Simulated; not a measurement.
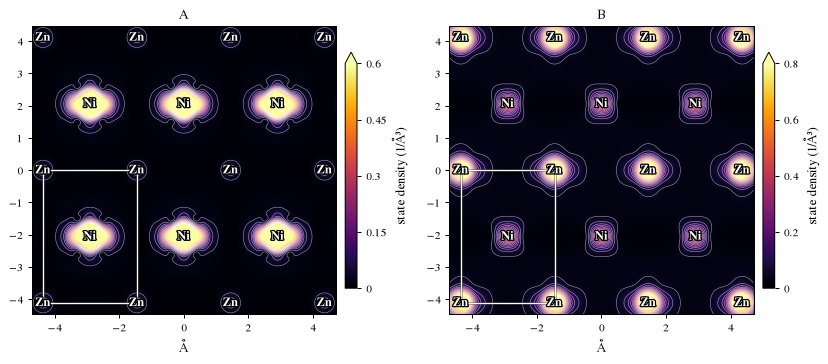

ZnNi: densities of the states in two energy windows, on the (101) plane of the conventional cell.

Space group Pm-3m; the calculation finds a residual pressure of about −3 GPa at this fixed cell; spin-polarised.

Level of theory: DFT PBE, scalar-relativistic, plane waves, PAW.

The plotted fields are those of the smooth pseudo-waves, so they aren't physical inside the PAW spheres.

Question: The windows, about the Fermi level, are −6.7 to −3.3 eV and −0.25 to +0.25 eV. Which panel shows which?

Answer: Panel A: −0.25 to +0.25 eV, the states at the Fermi level, mainly Ni 3d (75 %) and Ni 4s (20 %).
Panel B: −6.7 to −3.3 eV, the middle third of the occupied valence band, mainly Zn 3d (40 %), Zn 4s (25 %) and Ni 3d (20 %).
The characters are Löwdin shares on a minimal set of atomic orbitals.

Cost of the run: 9.7 s on 2 threads of Arm Neoverse N1, on a shared host, peak memory 0.39 GiB.
